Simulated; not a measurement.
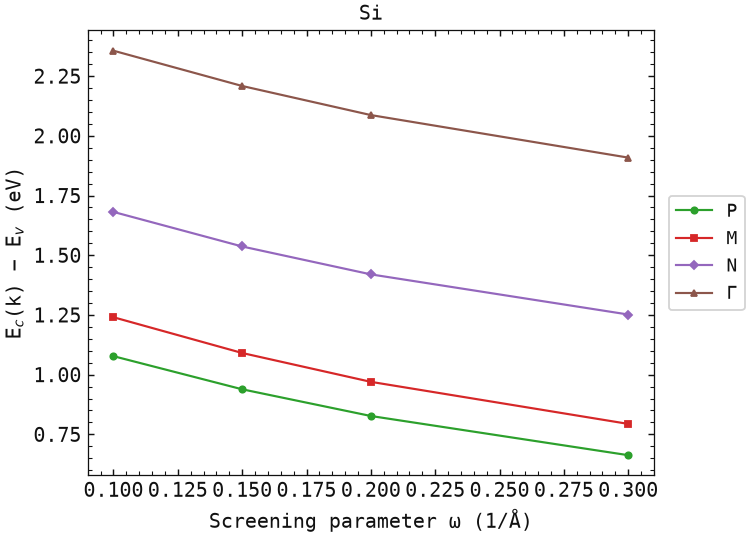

Lowest conduction level at each named k point, counted from the valence-band top at M. In reduced coordinates of the cell that was run, P is (0.25, 0.25, 0.25), M is (−0.5, 0.5, 0.5) and N is (0, 0.5, 0).

System: Si, space group I4/mmm (No. 139), 4 atoms in the primitive cell; a = 6.651 Å, c = 3.845 Å (tetragonal axes). The screening parameter of a hybrid of HSE form with 25 % short-range exact exchange is varied; a larger ω cuts the exact exchange off at shorter range. Level of theory: built-in PAW, no spin polarisation, no spin-orbit coupling, 4×4×4 k mesh, 420 eV cutoff, Fermi-Dirac smearing of 0.05 eV.

### How does each level move from ω = 0.1 Å⁻¹ to ω = 0.3 Å⁻¹?

P falls by 0.42 eV, M falls by 0.45 eV, N falls by 0.43 eV and Γ falls by 0.45 eV.

### Which of these conduction levels is lowest, and does that change?

The lowest is the one at P, over the whole range, so among these points the gap stays indirect.

The values:
| screening | P (eV) | M (eV) | N (eV) | Γ (eV) |
| --- | --- | --- | --- | --- |
| ω = 0.1 Å⁻¹ | 1.08 | 1.24 | 1.68 | 2.36 |
| ω = 0.15 Å⁻¹ | 0.94 | 1.09 | 1.54 | 2.21 |
| ω = 0.2 Å⁻¹ | 0.83 | 0.97 | 1.42 | 2.09 |
| ω = 0.3 Å⁻¹ | 0.66 | 0.79 | 1.25 | 1.91 |

The k mesh is coarse, so the values aren't converged, least of all with exact exchange. The PAW data sets were made with another functional. This isn't the form of Si at room conditions, which is diamond.

Run times: 4 timed runs behind this (inputs of 4 atoms) needed 9.9 to 10 s of wall time each, on 2 threads of Arm Neoverse V2. Launch command: `dft run input.yaml --threads 2 --pin off --max-ram 5632MiB --backend cpu --events-out ev --progress --plain --runs-dir out`. The hosts were shared, and the program was a development build.
